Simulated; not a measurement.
Input

```
crystal:
  lattice:
    - [3.6174143208, 0.0, 0.0]
    - [-1.8087071604, 3.1327726978, 0.0]
    - [0.0, 0.0, 25.3376224866]
  atoms:
    - { symbol: O, position: [0.0, 0.0, 0.2960025158] }
    - { symbol: Zr, position: [0.6666666667, 0.3333333333, 0.3251450135] }
    - { symbol: O, position: [0.3333333333, 0.6666666667, 0.3542875113] }
    - { symbol: O, position: [0.6666666667, 0.3333333333, 0.4125725068] }
    - { symbol: Zr, position: [0.3333333333, 0.6666666667, 0.4417150045] }
    - { symbol: O, position: [0.0, 0.0, 0.4708575023] }
    - { symbol: O, position: [0.3333333333, 0.6666666667, 0.5291424977] }
    - { symbol: Zr, position: [0.0, 0.0, 0.5582849955] }
    - { symbol: O, position: [0.6666666667, 0.3333333333, 0.5874274932] }
    - { symbol: O, position: [0.0, 0.0, 0.6457124887] }
    - { symbol: Zr, position: [0.6666666667, 0.3333333333, 0.6748549865] }
    - { symbol: O, position: [0.3333333333, 0.6666666667, 0.7039974842] }
basis:
  ecutwfc: 420
kpoints:
  mp_grid: { grid: [9, 9, 1] }
hamiltonian:
  xc: pbe
scf:
  occupations: { method: gaussian, width: 0.05 }
output:
  forces: true
  eigenvalues: true
  write_density: true
  write_potential: true
  elf: true
  volumetric_format: npy
relax:
  adjacent_minimum: "off"
  f_tol: 0.02
  max_steps: 60
efield:
  axis: 3
  dipole_correction: true
  ramp_width: 0.04
```

Run with:

```sh
dft run input.yaml --threads 1 --pin off --max-ram 2560MiB --backend cpu --events-out ev --progress --plain --runs-dir out
```

These are results of DFT PBE, scalar-relativistic, plane waves, PAW, not measurements.

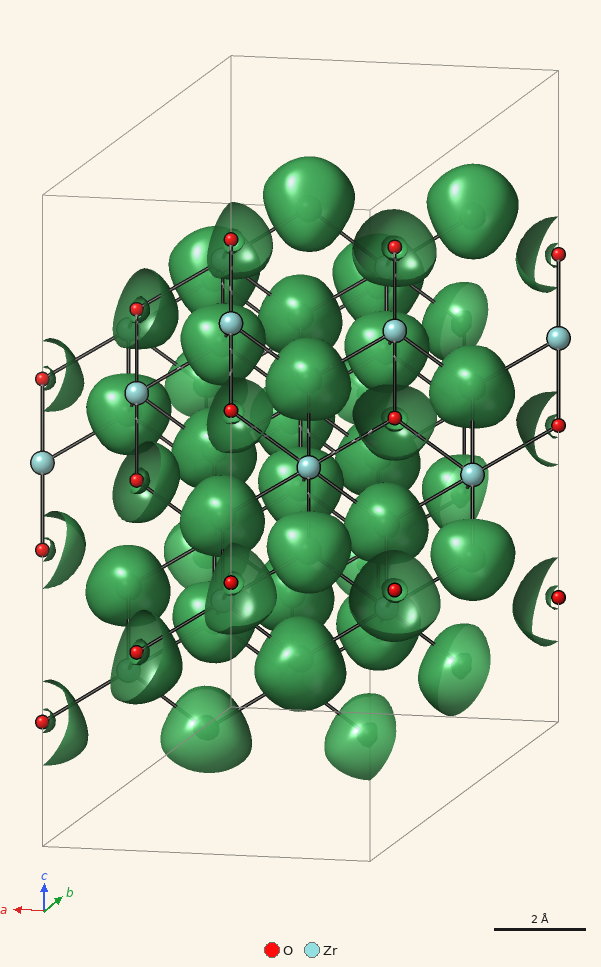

ZrO2 (slab). Isosurface of the ELF at 0.6 (green), seen at an oblique angle. Core shells and regions of very low density are left out. Sticks mark near contacts.

In a PAW calculation such maps are meaningful between the atoms, not at the nuclei.

### Describe the localisation domains.

The ELF exceeds this value in eight regions wrapped around O (the valence shell of each), counted in one cell of 12 atoms. Counts are for one cell; the picture repeats the cell along the surface. Along the contacts the grid gives the following. Zr–O (2.15 Å): the ELF peaks at about 0.85 in the valence shell of O, 0.6 Å from its nucleus, and drops to about 0.20 between the two atoms; no localised pair shows between them. Zr–O (2.21 Å): the ELF peaks at about 0.85 in the valence shell of O, 0.6 Å from its nucleus, and drops to about 0.20 between the two atoms: no localised pair shows between them.

### Does the calculation give a band gap?

It is gapped, with a Kohn–Sham gap of 3.5 eV on the k-point mesh (the band edges may lie off the mesh, which would make the gap smaller).

Timing: the PBE relaxation behind this (12 atoms in its input) took 2 min (wall time) on one thread of Intel Xeon Platinum 8488C (Sapphire Rapids), with a peak memory of 0.58 GiB. The host was shared, so the time is rough. The program was a development build.
